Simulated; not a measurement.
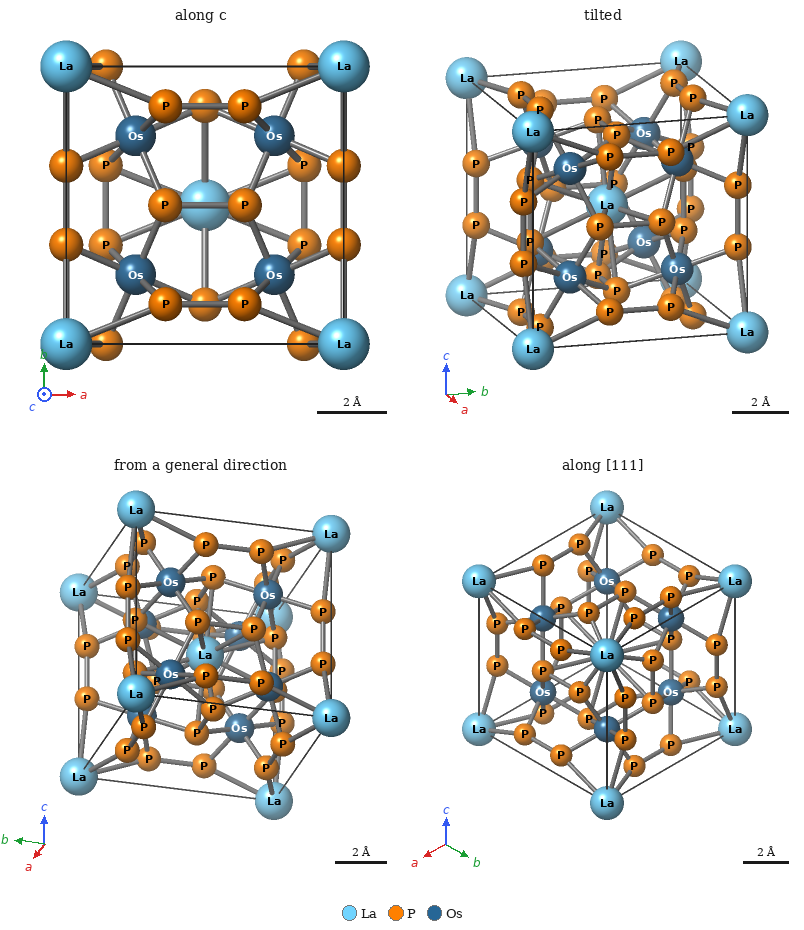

The crystal in a ball-and-stick representation, seen along the c axis, slightly off an axis, from a general direction and along [111]. The frame is the conventional unit cell; atoms at its boundary are shown with their periodic copies.

Cell dimensions are a = 8.10 Å, b = 8.10 Å, c = 8.10 Å, α = 90.00°, β = 90.00°, γ = 90.00°.

Bonds shown: La–P up to 3.94 Å, Os–P up to 2.99 Å, P–P up to 2.48 Å (cut-off distances).

The composition is LaP₁₂Os₄.

Q: What kind of lattice is this?

A: Body-centred cubic.

Q: What are the neighbours of Os?

A: Six P in a distorted octahedral arrangement at about 2.4 Å.

Q: How do the bonded atoms link up through the crystal?

A: The bonds build a three-dimensional framework.

The model was built from a structure listed in the Materials Project. Earlier steps of the study may have refined or changed the cell and positions. A calculation with the program used it as input.

Cost: the run behind this (17 atoms in its input) took 38 s on one thread of Intel Xeon 6975P-C (Granite Rapids). The command was `dft run input.yaml --threads 1 --pin off --max-ram 2560MiB --backend cpu --events-out ev --progress --plain --runs-dir out`. The host was shared, and the program was a development build.
